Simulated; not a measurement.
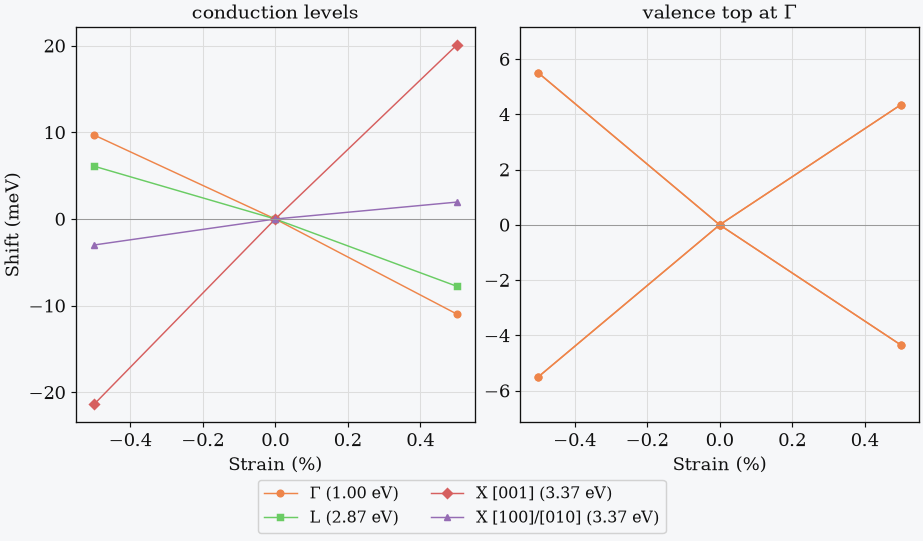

Shifts of the lowest conduction level at the points named, against the centre of the valence top at Γ (unstrained energies in the legend), and the splitting of that top about its centre. Directions are on the cubic axes.

System: zincblende CdS, space group F-43m, 2 atoms in the primitive cell, in a cell relaxed beforehand; cubic a = 5.825 Å. Here the cell is stretched along z by ±0.5 %, with x and y held, and the atoms are carried along without relaxing. Computed with an electronic-structure code: PBEsol, built-in PAW set, spin-orbit coupling, no magnetisation, 6×6×6 k mesh, 420 eV cutoff, fixed occupations.

> How fast does each conduction level move?

For each 1 % of strain: −21 meV at Γ, −14 meV at L, +41 meV at X [001] and +5 meV at X [100]/[010].

> What shear deformation potential follows for the X levels?

For the X levels E[001] − E[100] = Ξu (εzz − εxx), and the splitting is +37 meV for 1 %, so Ξu = 3.7 eV.

> How does the valence top split?

The fourfold valence top splits at 20 meV for each 1 % of strain, into two pairs, which gives |b| = 0.99 eV from a splitting of 2|b| (εzz − εxx).

The PAW data sets were made with another functional. LDA, GGA and most meta-GGA functionals understate gaps. The usual form of CdS is wurtzite, though both occur.

Cost: 3 timed runs behind this (inputs of 2 atoms) took 9.7 to 16 s of wall time each, on one thread of Arm Neoverse V2. Launch command: `dft run input.yaml --threads 1 --pin off --max-ram 3072MiB --backend cpu --events-out ev --progress --plain --runs-dir out`. The hosts were shared, so the times are rough. The program was a development build.
